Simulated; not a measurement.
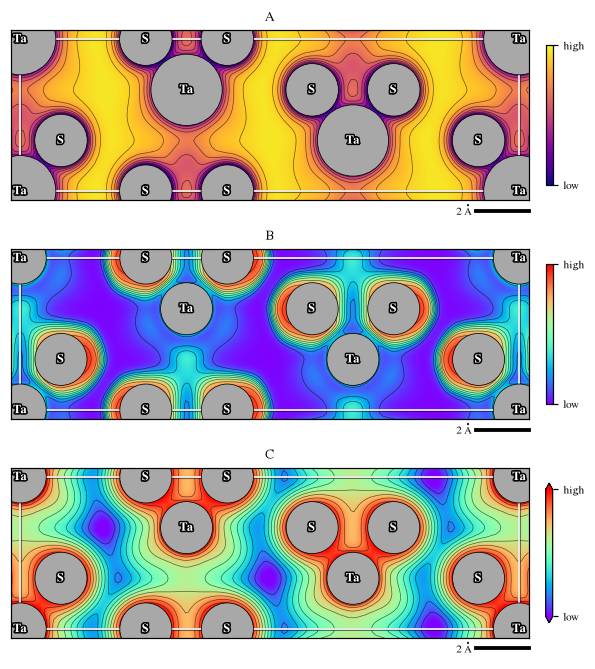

TaS₂: 3 fields on the (110) plane of the conventional cell, with unlabelled colour scales. Grey discs cover the atomic cores.

Space group R3m; a cell that goes back to a database of computed crystals (as listed there, or changed since), not necessarily the ambient phase.

The calculation used Kohn-Sham DFT of a periodic cell, PBE, built-in PAW.

The panels show electron localisation function, electrostatic potential energy of an electron and valence pseudo-density in some order. Assign them.

Answer. Panel A: electrostatic potential energy of an electron (low next to the atoms, rising into the space between them). Panel B: electron localisation function. Panel C: valence pseudo-density. From the grid: Ta–S (2.47 Å): the density is about 0.54 e/Å³ at the midpoint; the ELF peaks at about 0.85 in the valence shell of S, 0.8 Å from its nucleus, and is about 0.45 at the midpoint.

Run time: a run of the PBE single point behind this (3 atoms in its input) needed 6.8 s (wall time) on one thread of Intel Xeon at 2.3 GHz, with a peak memory of 0.42 GiB. The host was shared with other jobs. The program was a development build.
